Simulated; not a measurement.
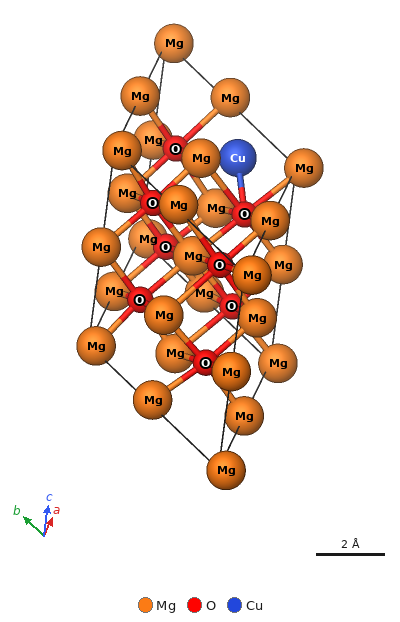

**Figure 1.** The starting structure (ball-and-stick view of the cell of the calculation, seen at an oblique angle).

**Nudged elastic band, with input and output: Mg$_{8}$CuO$_{8}$ (charge +1) (part 1 of 3)**

System: Mg$_{8}$CuO$_{8}$ (defect cell, 17 atoms in the cell, total charge +1).
Method: DFT PBE, scalar-relativistic, plane waves, PAW, PAW set soft_1, no spin polarisation.

The structure derives from an entry of the Crystallography Open Database. It belongs to a series of runs on one base structure; here: band between the two ends.

**Output**
```
Warning: neb: disabling space-group detection — the band's intermediate images generally break the endpoint symmetry, so no spatial operation reduces the k-mesh or symmetrises the density, except that a semilocal band can use its path's symmetry ahead of convergence; time reversal is kept, so that k and −k are solved as one point where they differ and the mesh holds both, and exact exchange and, on two spinor components, a DFT+U term hold to it where the run has them: on two components no moment then forms, and a state that bears one, which a typed moment (crystal.atoms[].spin; refused beside efield: under a hybrid functional) reaches, can lie lower, under hf by electronvolts; crystal.symmetry.detect: false (a key that needs symmetry detection or time reversal refuses this as the deck is read) with time_reversal: false beside it drops time reversal too
Engine: dft, aarch64-unknown-linux-gnu
Pseudopotentials: kind: paw
Pseudopotential: Mg, paw, valence charge 10, recommended cutoff 420 eV (normal), [file]
Pseudopotential: O, paw, valence charge 6, recommended cutoff 420 eV (normal), [file]
Pseudopotential: Cu, paw, valence charge 19, recommended cutoff 420 eV (normal), [file]
Functional definition: PBE
  parameter kappa = 0.804
  parameter beta = 0.06672455060314922
  exchange = pbe_x(kappa = kappa, mu = beta*pi^2/3)
  correlation = pbe_c(beta = beta)
NEB image 0
Crystal: 17 atoms, lattice volume = 142.699 Å³
Basis set: ecut = 420 eV, 2741 PW (Γ), exchange–correlation on 80×80×80 points (8 copies of the dense FFT grid, shifted against one another)
Bands: 90, of which v1, the nominal top of the filled ones, is band 73 counted from 1 (72 counted from 0)
Symmetry: 1 space group operations
k-points: 8
Non-local potential: Mg, projectors of the file, l = 0: 3, l = 1: 2, l = 2: 1
Non-local potential: O, projectors of the file, l = 0: 2, l = 1: 2, l = 2: 1
Non-local potential: Cu, projectors of the file, l = 0: 3, l = 1: 2, l = 2: 3, l = 3: 1
PAW form: soft (Blöchl's): semilocal exchange-correlation on the pseudo side does not see the compensation charge
PAW one-centre angular grid: Mg, 110 points (default); XC on 64 Gauss nodes
PAW one-centre angular grid: O, 110 points (default); XC on 64 Gauss nodes
PAW one-centre angular grid: Cu, 590 points (default); XC on 64 Gauss nodes
Initial density: superposition of atomic densities (chi_scale 0.1, normalization cell, long waves kept (reshape's long-wave potential 0.08 eV rms))
Initial wavefunctions: pseudopotential atomic-orbital guess
Functional: x = pbe(κ = 0.804, μ = 0.2195149727645171), c = pbe(β = 0.06672455060314922)
SCF iter   1: F=—  HF=-26583.078722 eV  |F-HF|=—  |Δ(HF+E_count)|=         —  Δρ=1.17e-1  dr2=1.28e1  ethr=3.10e-3  ⟨swp⟩=6.0  Hψ=2684  notcnv=0  defer=5
preconditioner: auto → Resta (q_TF=auto, 2.739 Å⁻¹)  ε∞=3.8  [insulator: Δε(μ)=3.777 eV  Ē_g=15.990 eV  σ=0.020 eV  W_gap=1.00  n_scr=58 (ndim 8)  ℏωp=26.7 eV  f_vac=0.000  D(μ)=0.00/eV (n_scr^D=0)  ε∞_Penn≈3.8]
SCF iter   2: F=—  HF=-26580.793120 eV  |F-HF|=—  |Δ(HF+E_count)|=    2.29e0  Δρ=5.05e-2  dr2=2.34e0  ethr=3.10e-3  ⟨swp⟩=3.0  Hψ=1520  notcnv=0  defer=81
SCF iter   3: F=—  HF=-26580.611093 eV  |F-HF|=—  |Δ(HF+E_count)|=   1.82e-1  Δρ=2.83e-2  dr2=9.55e-1  ethr=1.60e-3  ⟨swp⟩=2.0  Hψ=1471  notcnv=0  defer=81
SCF iter   4: F=—  HF=-26580.669289 eV  |F-HF|=—  |Δ(HF+E_count)|=   5.82e-2  Δρ=1.30e-2  dr2=1.40e-1  ethr=6.54e-4  ⟨swp⟩=2.5  Hψ=1200  notcnv=0  defer=81
SCF iter   5: F=—  HF=-26580.704837 eV  |F-HF|=—  |Δ(HF+E_count)|=   3.55e-2  Δρ=4.99e-3  dr2=1.83e-2  ethr=9.58e-5  ⟨swp⟩=2.0  Hψ=1102  notcnv=0  defer=81
SCF iter   6: F=—  HF=-26580.702694 eV  |F-HF|=—  |Δ(HF+E_count)|=   2.14e-3  Δρ=1.58e-3  dr2=1.71e-3  ethr=1.25e-5  ⟨swp⟩=2.0  Hψ=1278  notcnv=0  defer=81
SCF iter   7: F=—  HF=-26580.703621 eV  |F-HF|=—  |Δ(HF+E_count)|=   9.27e-4  Δρ=5.52e-4  dr2=2.25e-4  ethr=1.17e-6  ⟨swp⟩=2.0  Hψ=1267  notcnv=0  defer=81
SCF iter   8: F=—  HF=-26580.703650 eV  |F-HF|=—  |Δ(HF+E_count)|=   2.88e-5  Δρ=1.21e-4  dr2=1.21e-5  ethr=1.54e-7  ⟨swp⟩=2.0  Hψ=847  notcnv=0  defer=81
SCF iter   9: F=—  HF=-26580.703406 eV  |F-HF|=—  |Δ(HF+E_count)|=   2.44e-4  Δρ=1.20e-5  dr2=3.54e-7  ethr=8.28e-9  ⟨swp⟩=2.0  Hψ=867  notcnv=0  defer=81
SCF iter  10: F=-26580.703406 eV  HF=-26580.703406 eV  |F-HF|=2.42e-8  |Δ(HF+E_count)|=   8.32e-8  Δρ=4.09e-6  dr2=3.39e-8  ethr=6.85e-11  ⟨swp⟩=4.0  Hψ=2495  notcnv=0
SCF 1 converged in 10 iterations: F = -26580.703406 eV  dr2 = 3.39e-8
  greatest PAW one-centre occupation: 1.000 electrons in one spin orbital (limit 2), on the Mg atom at site 6 (counted from 0), in its partial waves of l = 1
NSCF: frozen V_eff on 8 k-points
NEB image 4
SCF iter   1: F=—  HF=-26583.079881 eV  |F-HF|=—  |Δ(HF+E_count)|=         —  Δρ=1.17e-1  dr2=1.28e1  ethr=3.10e-3  ⟨swp⟩=6.0  Hψ=2684  notcnv=0  defer=5
SCF iter   2: F=—  HF=-26580.793027 eV  |F-HF|=—  |Δ(HF+E_count)|=    2.29e0  Δρ=5.05e-2  dr2=2.34e0  ethr=3.10e-3  ⟨swp⟩=3.0  Hψ=1520  notcnv=0  defer=81
SCF iter   3: F=—  HF=-26580.611150 eV  |F-HF|=—  |Δ(HF+E_count)|=   1.82e-1  Δρ=2.83e-2  dr2=9.55e-1  ethr=1.60e-3  ⟨swp⟩=2.0  Hψ=1471  notcnv=0  defer=81
SCF iter   4: F=—  HF=-26580.669278 eV  |F-HF|=—  |Δ(HF+E_count)|=   5.81e-2  Δρ=1.30e-2  dr2=1.40e-1  ethr=6.54e-4  ⟨swp⟩=2.5  Hψ=1200  notcnv=0  defer=81
SCF iter   5: F=—  HF=-26580.704793 eV  |F-HF|=—  |Δ(HF+E_count)|=   3.55e-2  Δρ=5.00e-3  dr2=1.83e-2  ethr=9.59e-5  ⟨swp⟩=2.0  Hψ=1152  notcnv=0  defer=81
SCF iter   6: F=—  HF=-26580.702649 eV  |F-HF|=—  |Δ(HF+E_count)|=   2.14e-3  Δρ=1.57e-3  dr2=1.70e-3  ethr=1.26e-5  ⟨swp⟩=2.0  Hψ=1278  notcnv=0  defer=81
SCF iter   7: F=—  HF=-26580.703576 eV  |F-HF|=—  |Δ(HF+E_count)|=   9.27e-4  Δρ=5.49e-4  dr2=2.23e-4  ethr=1.17e-6  ⟨swp⟩=2.0  Hψ=1267  notcnv=0  defer=81
SCF iter   8: F=—  HF=-26580.703610 eV  |F-HF|=—  |Δ(HF+E_count)|=   3.36e-5  Δρ=1.20e-4  dr2=1.19e-5  ethr=1.52e-7  ⟨swp⟩=2.0  Hψ=847  notcnv=0  defer=81
SCF iter   9: F=—  HF=-26580.703365 eV  |F-HF|=—  |Δ(HF+E_count)|=   2.44e-4  Δρ=1.20e-5  dr2=3.47e-7  ethr=8.17e-9  ⟨swp⟩=2.0  Hψ=871  notcnv=0  defer=81
SCF iter  10: F=-26580.703365 eV  HF=-26580.703365 eV  |F-HF|=2.42e-8  |Δ(HF+E_count)|=   8.29e-8  Δρ=4.10e-6  dr2=3.38e-8  ethr=6.85e-11  ⟨swp⟩=4.0  Hψ=2491  notcnv=0
SCF 2 converged in 10 iterations: F = -26580.703365 eV  dr2 = 3.38e-8
  greatest PAW one-centre occupation: 1.000 electrons in one spin orbital (limit 2), on the Mg atom at site 0 (counted from 0), in its partial waves of l = 1
NSCF: frozen V_eff on 8 k-points
NEB end point (image 0): max|allowed force component| = 2.150e-3 eV/Å (the criterion of neb.relax_end_points is 1.000e-2)
NEB end point (image 4): max|allowed force component| = 1.020e-2 eV/Å (the criterion of neb.relax_end_points is 1.000e-2)
NEB image 1
SCF iter   1: F=—  HF=-26581.226392 eV  |F-HF|=—  |Δ(HF+E_count)|=         —  Δρ=1.17e-1  dr2=1.26e1  ethr=3.10e-3  ⟨swp⟩=6.0  Hψ=2701  notcnv=0  defer=5
[...]
preconditioner: auto → Resta (q_TF=auto, 2.739 Å⁻¹)  ε∞=3.8  [insulator: Δε(μ)=3.911 eV  Ē_g=16.009 eV  σ=0.020 eV  W_gap=1.00  n_scr=58 (ndim 8)  ℏωp=26.7 eV  f_vac=0.000  D(μ)=0.00/eV (n_scr^D=0)  ε∞_Penn≈3.8]
  greatest PAW one-centre occupation: 1.002 electrons in one spin orbital (limit 2), on the Mg atom at site 12 (counted from 0), in its partial waves of l = 1
NEB image 2
Initial density: superposition of atomic densities (chi_scale 0.1, normalization cell, long waves kept (reshape's long-wave potential 0.09 eV rms))
preconditioner: auto → Resta (q_TF=auto, 2.739 Å⁻¹)  ε∞=3.8  [insulator: Δε(μ)=4.173 eV  Ē_g=16.057 eV  σ=0.020 eV  W_gap=1.00  n_scr=58 (ndim 8)  ℏωp=26.7 eV  f_vac=0.000  D(μ)=0.00/eV (n_scr^D=0)  ε∞_Penn≈3.8]
  greatest PAW one-centre occupation: 1.003 electrons in one spin orbital (limit 2), on the Mg atom at site 12 (counted from 0), in its partial waves of l = 1
NEB image 3
preconditioner: auto → Resta (q_TF=auto, 2.739 Å⁻¹)  ε∞=3.8  [insulator: Δε(μ)=3.912 eV  Ē_g=16.009 eV  σ=0.020 eV  W_gap=1.00  n_scr=58 (ndim 8)  ℏωp=26.7 eV  f_vac=0.000  D(μ)=0.00/eV (n_scr^D=0)  ε∞_Penn≈3.8]
NEB iter   1: max|band force component| = 1.085e1 eV/Å  barrier→ = 3.7709 eV  barrier← = 3.7708 eV  Δτ_max = 0.0826 Å  (51 SCF iters)
NEB image 1
Initial density: handed on by an earlier stage of this run
Initial wavefunctions: those handed on with the density
preconditioner: auto → Resta (q_TF=auto, 2.739 Å⁻¹)  ε∞=3.9  [insulator: Δε(μ)=3.490 eV  Ē_g=15.685 eV  σ=0.020 eV  W_gap=1.00  n_scr=58 (ndim 8)  ℏωp=26.7 eV  f_vac=0.000  D(μ)=0.00/eV (n_scr^D=0)  ε∞_Penn≈3.9]
  greatest PAW one-centre occupation: 1.001 electrons in one spin orbital (limit 2), on the Mg atom at site 12 (counted from 0), in its partial waves of l = 1
NEB image 2
preconditioner: auto → Resta (q_TF=auto, 2.739 Å⁻¹)  ε∞=3.9  [insulator: Δε(μ)=3.822 eV  Ē_g=15.720 eV  σ=0.020 eV  W_gap=1.00  n_scr=58 (ndim 8)  ℏωp=26.7 eV  f_vac=0.000  D(μ)=0.00/eV (n_scr^D=0)  ε∞_Penn≈3.9]
NEB image 3
preconditioner: auto → Resta (q_TF=auto, 2.739 Å⁻¹)  ε∞=3.9  [insulator: Δε(μ)=3.491 eV  Ē_g=15.685 eV  σ=0.020 eV  W_gap=1.00  n_scr=58 (ndim 8)  ℏωp=26.7 eV  f_vac=0.000  D(μ)=0.00/eV (n_scr^D=0)  ε∞_Penn≈3.9]
NEB iter   2: max|band force component| = 5.640e0 eV/Å  barrier→ = 1.9771 eV  barrier← = 1.9771 eV  Δτ_max = 0.1015 Å  (27 SCF iters)
[... from here on the SCF iterations and repeated set-up lines of each step are left out, up to the last step ...]
NEB image 1
NEB image 2
NEB image 3
NEB iter   3: max|band force component| = 1.328e0 eV/Å  barrier→ = 0.8793 eV  barrier← = 0.8792 eV  Δτ_max = 0.0317 Å  (27 SCF iters)
NEB image 1
NEB image 2
NEB image 3
NEB iter   4: max|band force component| = 4.614e-1 eV/Å  barrier→ = 0.8295 eV  barrier← = 0.8294 eV  CI = image 2  Δτ_max = 0.0137 Å  (24 SCF iters)
NEB image 1
NEB image 2
NEB image 3
NEB iter   5: max|band force component| = 2.328e-1 eV/Å  barrier→ = 0.8135 eV  barrier← = 0.8135 eV  CI = image 2  Δτ_max = 0.0103 Å  (19 SCF iters)
NEB image 1
NEB image 2
NEB image 3
NEB iter   6: max|band force component| = 1.099e-1 eV/Å  barrier→ = 0.8096 eV  barrier← = 0.8096 eV  CI = image 2  Δτ_max = 0.0240 Å  (18 SCF iters)
NEB image 1
NEB image 2
NEB image 3
NEB iter   7: max|band force component| = 7.793e-2 eV/Å  barrier→ = 0.8032 eV  barrier← = 0.8031 eV  CI = image 2  Δτ_max = 0.0160 Å  (21 SCF iters)
NEB image 1
preconditioner: auto → Resta (q_TF=auto, 2.739 Å⁻¹)  ε∞=3.9  [insulator: Δε(μ)=3.463 eV  Ē_g=15.693 eV  σ=0.020 eV  W_gap=1.00  n_scr=58 (ndim 8)  ℏωp=26.7 eV  f_vac=0.000  D(μ)=0.00/eV (n_scr^D=0)  ε∞_Penn≈3.9]
NEB image 2
preconditioner: auto → Resta (q_TF=auto, 2.739 Å⁻¹)  ε∞=3.9  [insulator: Δε(μ)=3.717 eV  Ē_g=15.690 eV  σ=0.020 eV  W_gap=1.00  n_scr=58 (ndim 8)  ℏωp=26.7 eV  f_vac=0.000  D(μ)=0.00/eV (n_scr^D=0)  ε∞_Penn≈3.9]
NEB image 3
NEB image 1
NSCF: frozen V_eff on 8 k-points
NEB image 3
NSCF: frozen V_eff on 8 k-points
NEB image 2
NSCF: frozen V_eff on 8 k-points
the band table was solved once a step of the walk had ended and its energy, with any forces and stress, was formed, with the checks that follow a solve (2651 applications of the Hamiltonian). They found nothing against the state; the energy, forces and stress were not computed again (output.eigenvalues in the input reference)
```

Cost: the PBE path search behind this (17 atoms in its input) needed 6.2 min on one thread of Arm Neoverse V2, with a peak memory of 0.61 GiB. Launch command: `dft run input.yaml --threads 1 --pin off --max-ram 3072MiB --backend cpu --events-out ev --progress --plain --runs-dir out`. The host was shared with other jobs. The program was a development build.
